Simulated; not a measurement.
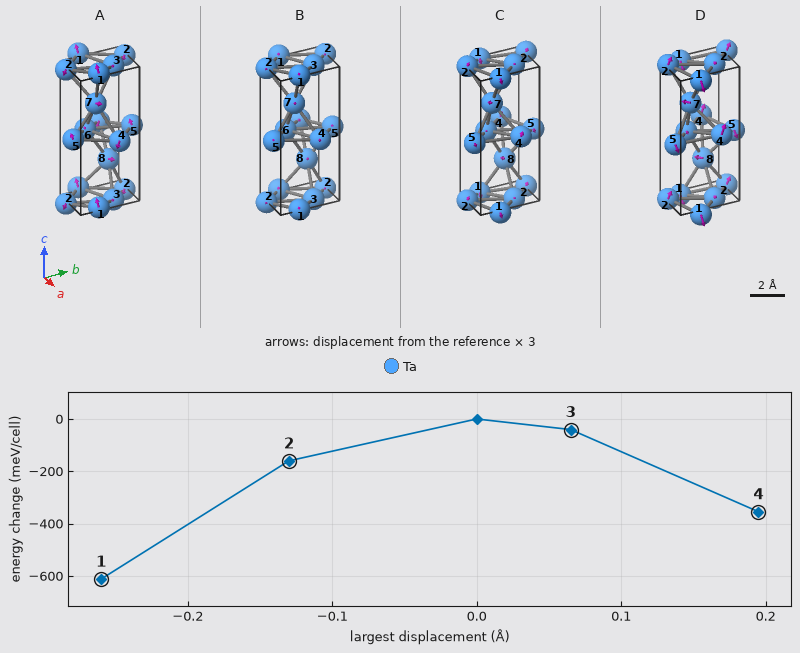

Solid Ta (P6_322): a normal mode at the zone centre (one arbitrary combination within a set of 2 degenerate modes) is frozen in with the cell fixed, the amplitude being the largest displacement of an atom. The frames are shuffled; the numbered points of the plot belong to them. A ball-and-stick model of the cell of the calculation, seen slightly off an axis. Purple arrows: displacements from the reference.

Level of theory: DFT PBEsol, scalar-relativistic, plane waves, PAW. Settings: plane-wave cutoff 420 eV; k-point mesh 12 × 12 × 6; occupations gaussian; smearing width 0.15 eV; no spin polarisation. Energies (free energies at the smearing named) are counted from the relaxed crystal.

### Match the frames to the points.

Point 1 is frame D (the amplitude −0.26 Å, −612 meV/cell); 2 is frame C (the amplitude −0.13 Å, −160 meV/cell); 3 is frame B (the amplitude 0.065 Å, −40 meV/cell); 4 is frame A (the amplitude 0.195 Å, −354 meV/cell). The harmonic wavenumber of the mode is 79i cm⁻¹, so the reference is unstable against it. The lowest computed point lies at the amplitude −0.26 Å (−612 meV/cell). A local maximum lies at 0.00 Å (0 meV/cell). The energy is still falling at the end of the range, so the minimum along this coordinate lies there or beyond. The reference isn't the lowest point: the distortion gains at least 612 meV/cell.

Wall times, where recorded: PBEsol single point (5 runs, 8 atoms), 21 s to 2.2 min each; PBEsol phonon run, 5.9 min. They ran on 2 threads of Intel Xeon 6975P-C (Granite Rapids). Launch command: `dft run input.yaml --threads 2 --pin off --max-ram 5120MiB --backend cpu --events-out ev --progress --plain --runs-dir out`. Each time covers all that its run computed. The hosts were shared, and the program was a development build.
